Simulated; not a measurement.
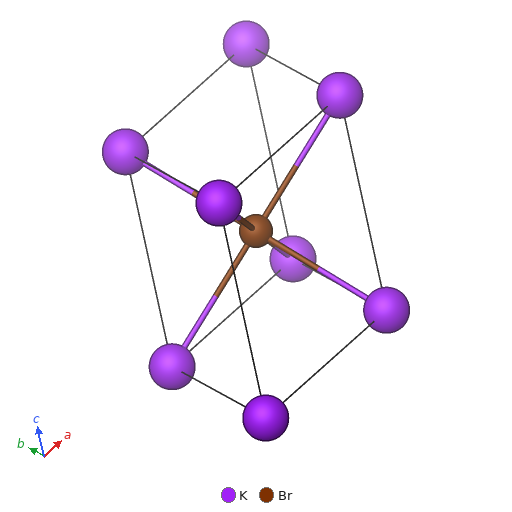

System: KBr, space group Fm-3m (No. 225). The picture shows the cell.

The given structure:
```yaml
crystal:
  lattice:
    - [0.00000, 3.29250, 3.29250]
    - [3.29250, 0.00000, 3.29250]
    - [3.29250, 3.29250, 0.00000]
  atoms:
    - { symbol: K, position: [0.00000, 0.00000, 0.00000] }
    - { symbol: Br, position: [0.50000, 0.50000, 0.50000] }
```

Method: all atoms of one element of a crystal moved along a line, all else fixed, by plane-wave density functional theory with PAW datasets, free energies less that of the undisturbed cell, pressure positive in compression; scalar-relativistic. Level: LDA, no spin polarisation.

- wave cutoff: 420 eV
- k mesh: 6×6×6
- occupations: Gaussian
- smearing width: 0.05 eV
- k shift: (0, 0, 0) (mesh steps)
- start: as given
- moved element: K
- direction: (0, 0, −1) (Cartesian unit vector)

Predict the energy change, force along the direction (sum over moved atoms), pressure and gap on the k mesh against displacement. The displacement takes the values −0.300, −0.150, 0.000, 0.075, 0.225 Å.

The energy rises on both sides of the starting structure, which is therefore the lowest of these points. The energy change is 0.0524 eV/cell at displacement −0.300 Å and 0.0275 eV/cell at 0.225 Å; the lowest computed point is at displacement 0.000 Å (0.0000 eV/cell). The force along the direction (sum over moved atoms) falls from 0.4017 eV/Å at displacement −0.300 Å to −0.2665 eV/Å at 0.225 Å, and changes sign near 0.00 Å. The pressure goes from −1.035 GPa at displacement −0.300 Å to −1.276 GPa at 0.225 Å, not monotonically, with a low of −1.564 GPa at 0.000 Å. The gap on the k mesh stays open and runs from 4.074 eV at displacement −0.300 Å to 4.064 eV at 0.225 Å, with its least value, 4.048 eV, at 0.000 Å.

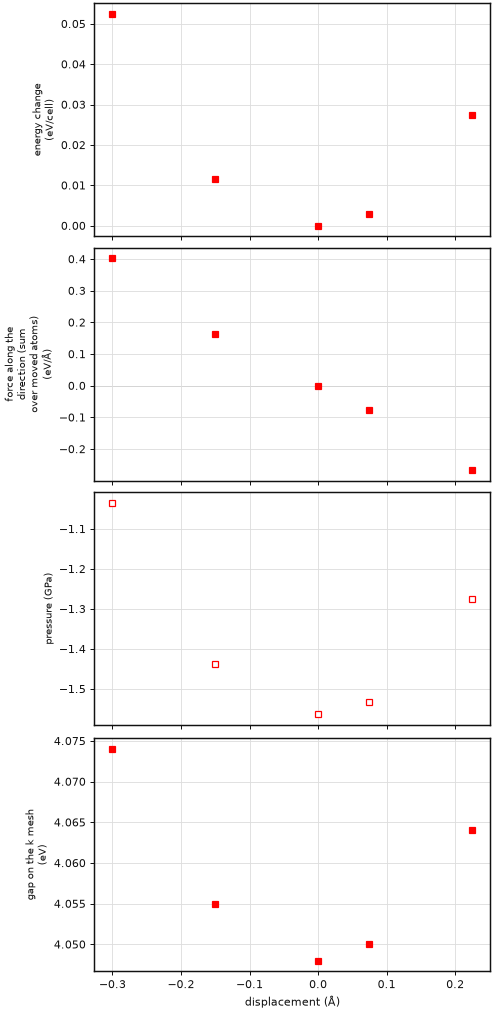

Caveats: reference crystal is not relaxed.

Run times: 5 of the runs behind this (LDA single point; inputs of 2 atoms) needed 1.1 to 2.2 s of wall time each (median 1.9 s), on one thread (processor not recorded). Launch command: `dft run input.yaml --threads 1 --pin off --max-ram 1228MiB --backend cpu --events-out ev --progress --plain --runs-dir out`. The program was a development build.
